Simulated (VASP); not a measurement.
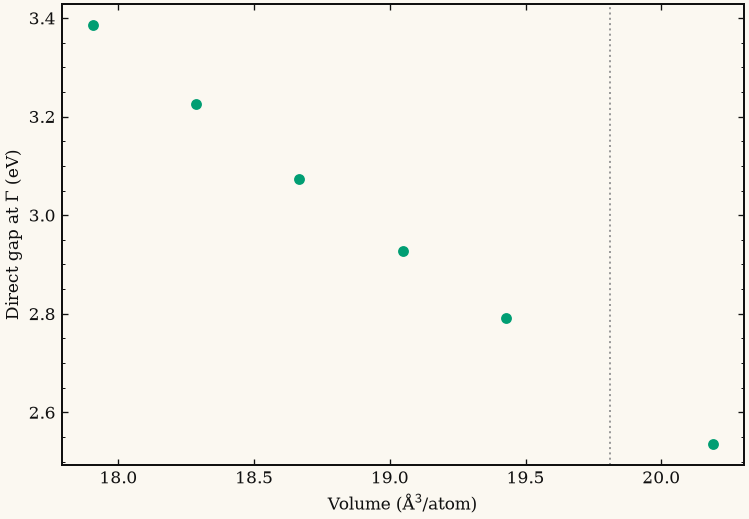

Direct gap at Γ. One run is left out (dotted line).

System: Ca₂NCl, space group R-3m, 4 atoms in the primitive cell. The cell is scaled at fixed shape and fractional positions. At 19.05 Å³/atom, a = 3.658 Å, c = 19.726 Å (hexagonal axes). Computed with VASP: PBE, VASP PAW PBE potentials, release 64 (Ca_sv, Cl, N), no spin polarisation, no spin-orbit coupling, 9×9×9 k mesh, 520 eV cutoff, Fermi-Dirac smearing of 0.05 eV.

```
       volume  Γ (eV)  pressure (GPa)
17.90 Å³/atom    3.38             5.9
18.29 Å³/atom    3.23             4.1
18.67 Å³/atom    3.07             2.5
19.05 Å³/atom    2.93             1.0
19.43 Å³/atom    2.79            −0.3
20.19 Å³/atom    2.54            −2.5
```

### Fill in the row for 19.81 Å³/atom.

A fit through the other points against the logarithm of the volume gives 2.66 eV at Γ (a straight line). The run itself gives 2.66 eV, within 0.01 eV of the estimate.

### What is the deformation potential dE/d ln V?

A straight line against ln V has a slope of −7.1 eV at Γ.

The smallest gap over all k points computed is 2.35, 2.36, 2.37, 2.38, 2.39, 2.39 and 2.39 eV in turn; it lies up to 1.04 eV under the lowest value plotted. LDA, GGA and most meta-GGA functionals understate gaps. The cell comes from a database of computed structures, and whether it is the stable form of this composition wasn't checked. A mesh with an odd division misses points of the zone boundary, where a smaller gap can lie.

Wall-clock times with 4 atoms in the input: PBE single point, 6.2 min; PBE equation of state (6 runs), 6.2 to 9.2 min each. They ran on one MPI rank of AMD EPYC 9R45 (Zen 5). Launch command: `mpirun -np 1 vasp_std > vasp.out`. The times give a sense of scale, and aren't a controlled comparison. The hosts were shared, so the times are rough.
